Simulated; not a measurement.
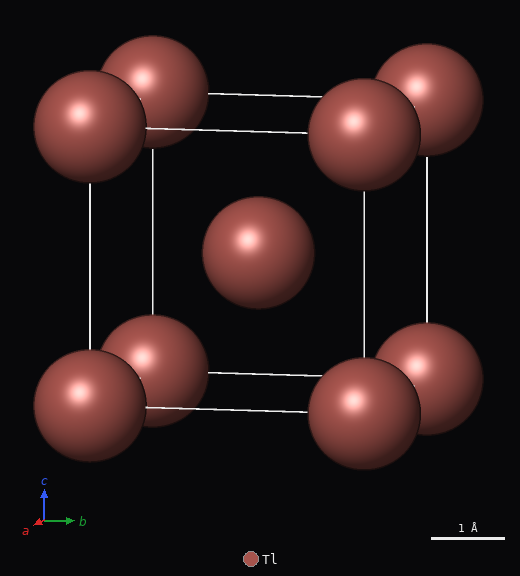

The starting point is a symmetric starting cell of Tl. Style: spheres-only. Shown: the conventional cell (2 times the calculation's cell), slightly off an axis. Lengths and directions refer to the drawn axes.

The calculation used an electronic-structure code, DFT PBE, scalar-relativistic, plane waves, PAW. Settings: plane-wave cutoff 420 eV; k-point mesh 15 × 15 × 15; occupations gaussian; smearing width 0.1 eV; no spin polarisation.

Now this is done to it. The cell is strained by 0.0 % along [1 −1 −1] and +3.0 % across it (volume +6.1 %), the atoms keeping their fractional coordinates. No relaxation follows. The starting cell wasn't computed here and needn't be at equilibrium, so the pressure needn't be due to the change alone.

Q: Predict the response.

A: The pressure is 0.4 GPa (not all of it need come from the change, since the unchanged cell can be under pressure at this level too). The principal stresses (compression positive) are 0.6 GPa along [1 −1 −1] and 0.3 GPa across it. All forces vanish by symmetry. Among the bonded contacts that change: Tl–Tl 3.362 → 3.362 to 3.452 Å. The space group (tolerance 0.01 Å) goes from Im-3m (No. 229) to R-3m (No. 166).

Drawn alike, the variant:

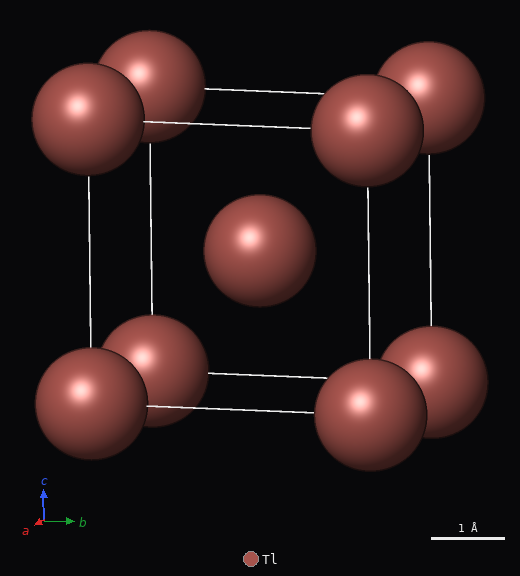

Time and hardware: the PBE single point behind this took 4.3 s of wall time on one thread (processor not recorded). The program was a development build.
